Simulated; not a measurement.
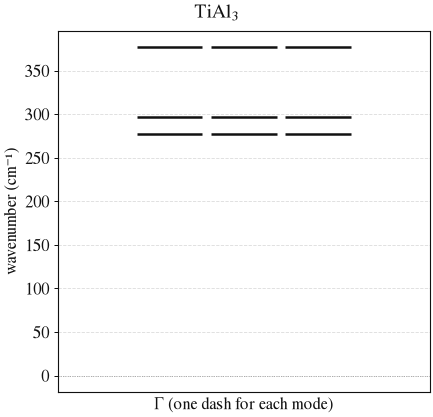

The plot gives the computed zone-centre optical phonon frequencies (the three acoustic modes are left out) for TiAl₃, space group Pm-3m (No. 221).

The given structure:
```
Ti Al
1.0
     3.90479    0.00000    0.00000
     0.00000    3.90479    0.00000
     0.00000    0.00000    3.90479
Ti Al
1 3
Cartesian
  0.0000 0.0000 0.0000
  1.9524 1.9524 0.0000
  1.9524 0.0000 1.9524
  0.0000 1.9524 1.9524
```

Computed with an electronic-structure code: harmonic phonon frequencies at the zone centre with atoms at rest in the given cell, without the long-range term of polar modes, the three translations left out, imaginary frequencies are negative; plane waves with PAW datasets, Γ-centred k mesh. Level: PBE, no spin polarisation.

- wave cutoff: 420 eV
- k mesh: 12×12×12
- occupations: Fermi–Dirac
- smearing width: 0.15 eV
- pressure: 7 GPa
- phonon method: linear response

This calculation gives: highest mode 377.1 cm⁻¹ and lowest optical mode 276.9 cm⁻¹.

Now the cell is compressed by 14.5 % in volume, to 12.72 Å³/atom, with shape and atoms relaxed (pressure 35 GPa against 7). Predict the effect.

The highest mode rises from 377.1 to 480.1 cm⁻¹ (+27 %) and the lowest optical mode rises from 276.9 to 344.9 cm⁻¹ (+25 %). The shift of the highest mode amounts to a Grüneisen parameter of 1.54.

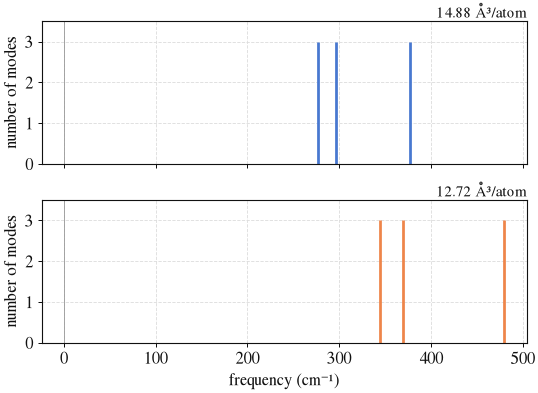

The two results together.

For both, limits of the calculation: metal sensitive to the k mesh.

Of two timed runs behind this (PBE phonon), the shorter took 92 s of wall time and the longer 1.8 min, on one thread of Intel Xeon Platinum 8175M (Skylake/Cascade Lake). Launch command: `dft run input.yaml --threads 1 --pin off --max-ram 3072MiB --backend cpu --events-out ev --progress --plain --runs-dir out`. The hosts were shared, so the times are rough. The program was a development build.
